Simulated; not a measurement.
Nb4AlC3. A set of calculations on one system.

Space group P6_3/mmc; not relaxed (largest force 0.5 eV/Å); the calculation finds a residual pressure of about −9 GPa at this fixed cell. The cell comes from a database of computed structures, not from a measurement.

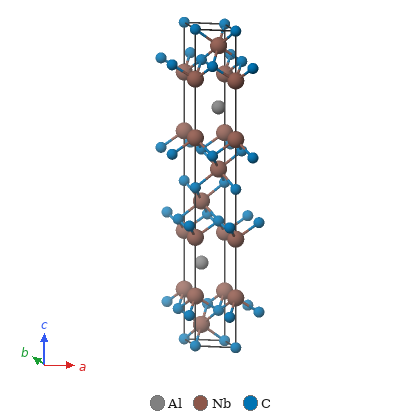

The conventional cell.

Input

```
crystal:
  lattice:
    - [3.1604022519, 0.0, 0.0]
    - [-1.580201126, 2.7369886364, 0.0]
    - [0.0, 0.0, 24.365378]
  atoms:
    - { symbol: Al, position: [0.33333333, 0.66666667, 0.25] }
    - { symbol: Al, position: [0.66666667, 0.33333333, 0.75] }
    - { symbol: Nb, position: [0.0, 0.0, 0.842766] }
    - { symbol: Nb, position: [0.0, 0.0, 0.342766] }
    - { symbol: Nb, position: [0.0, 0.0, 0.157234] }
    - { symbol: Nb, position: [0.0, 0.0, 0.657234] }
    - { symbol: Nb, position: [0.66666667, 0.33333333, 0.944819] }
    - { symbol: Nb, position: [0.33333333, 0.66666667, 0.444819] }
    - { symbol: Nb, position: [0.33333333, 0.66666667, 0.055181] }
    - { symbol: Nb, position: [0.66666667, 0.33333333, 0.555181] }
    - { symbol: C, position: [0.33333333, 0.66666667, 0.8913] }
    - { symbol: C, position: [0.66666667, 0.33333333, 0.3913] }
    - { symbol: C, position: [0.66666667, 0.33333333, 0.1087] }
    - { symbol: C, position: [0.0, 0.0, 0.5] }
    - { symbol: C, position: [0.33333333, 0.66666667, 0.6087] }
    - { symbol: C, position: [0.0, 0.0, 0.0] }
basis:
  ecutwfc: 420
  fft_grid_basis: typed
kpoints:
  mp_grid: { grid: [12, 12, 2] }
hamiltonian:
  xc: pbesol
  pseudopotentials: { kind: paw }
scf:
  occupations: { method: gaussian, width: 0.05 }
output:
  forces: true
  stress: true
  eigenvalues: true
  bader: true
  write_density: true
  volumetric_format: npy
  elf: true
```

Run with:

```sh
dft run input.yaml --threads 4 --pin off --max-ram 8192MiB --backend cpu --events-out ev --progress --plain --runs-dir out
```

The picture shows the conventional cell (a = 3.16 Å, b = 3.16 Å, c = 24.37 Å, α = 90.00°, β = 90.00°, γ = 120.00°).

All numbers below come from DFT PBEsol, scalar-relativistic, plane waves, PAW.

Core electrons are frozen (PAW), so the maps are meaningful between the atoms, not at the nuclei.

### 1. Bonding charge

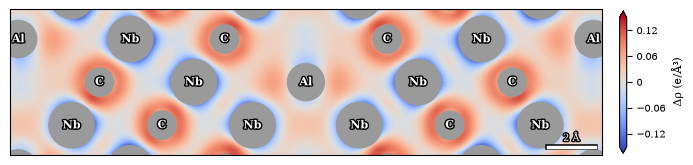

Density of the crystal less the sum of free-atom densities: a map on the (110) plane of the conventional cell, with grey discs over the atomic cores. Cores are masked to 0.8 Å (Al), 1.0 Å (Nb) and 0.6 Å (C).

What does the deformation density say about the bonding?

Answer. C–Nb (2.17 Å): Δρ is +0.05 e/Å³ at the midpoint (close to a masked core, so read it with care).
- Al–Nb (2.90 Å): Δρ is +0.03 e/Å³ at the midpoint.
- Nb–Nb (3.08 Å): Δρ is +0.02 e/Å³ at the midpoint.
- Over the whole cell, outside the masked cores, the largest gain lies at the edge of the masked core of C, and the largest loss lies at the edge of the masked core of Nb.
- In all about 0.31 e an atom is rearranged against the free atoms.
- Bader charges: Al −0.16, Nb +0.96 to +1.69 and C −1.71 e.

### 2. One group of states

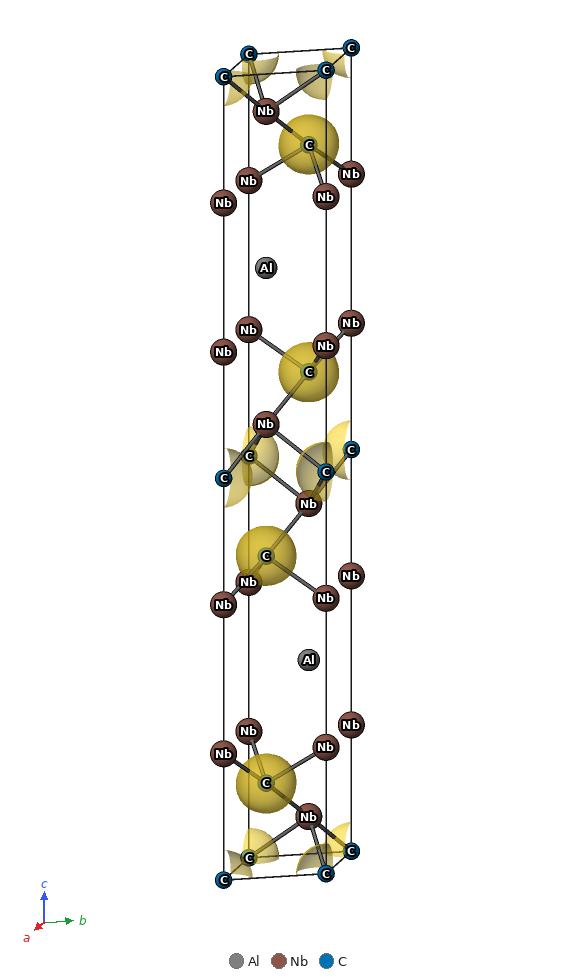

Density of the Kohn–Sham states from −13.1 to −10.2 eV about the Fermi level (a separate group of bands), scaled to one electron a cell: yellow surface at 0.015 1/Å³, in the conventional cell seen slightly off an axis.

What is the character of these states?

Answer. Löwdin projections on the PAW files' atomic orbitals give C 2s (55 %), Nb 4d (25 %) and Nb 5s (15 %).
In space (atomic cells sized by Bader volumes) the density divides as C about 75 %, Nb about 25 % and Al little. The two measures disagree here: the projection uses a minimal set of atomic orbitals, while the spatial cells share out diffuse density by volume.
It nearly vanishes midway along the shortest Al–Nb contact.
The group holds 12 electrons when full, in the cell of the calculation (16 atoms).

### 3. Taking out a sublattice

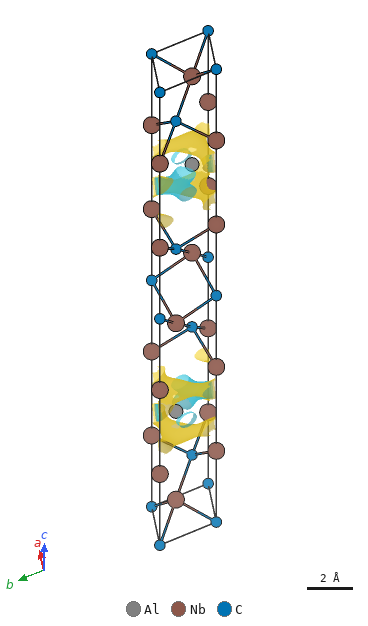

*Density of the crystal less the densities of its Al sublattice and of the rest (Nb and C), each computed alone with the atoms in place (the rest with spin, the Al sublattice without): yellow surfaces at +0.04 and cyan ones at −0.04 e/Å³, in the conventional cell seen at an oblique angle (the regions close to the nuclei are left out). Cores are masked to 0.8 Å (Al), 1.0 Å (Nb) and 0.6 Å (C).*

How does charge move when the Al sublattice is put in?

Answer. Over the whole cell, outside the masked cores, the largest gain, 0.07 e/Å³, lies 1.2 Å from a niobium nucleus, and the largest loss, 0.06 e/Å³, lies 0.9 Å from an aluminium nucleus. About 0.6 e is rearranged for each Al atom. By Bader's partition Al carries −0.16 e, so little net charge passes.

What is E(crystal) − E(Al sublattice) − E(rest) for each Al atom?

Answer. E(crystal) − E(Al sublattice) − E(rest) is −4.3 eV for each Al atom (negative: bound). The references are the frozen sublattices, not the elements, so this isn't a formation energy. A moment in a sublattice run without spin would make it less negative.

### 4. Putting it together

Charge passes from Nb (Pauling electronegativity 1.60, the largest loss an atom) to C (2.55, the largest gain), the direction that the scale predicts.

Run times: 4 timed runs behind this (inputs of 2 to 16 atoms) needed 4.7 to 99 s of wall time each, on 4 threads of Arm Neoverse N1. The hosts were shared, so the times are rough. The program was a development build.
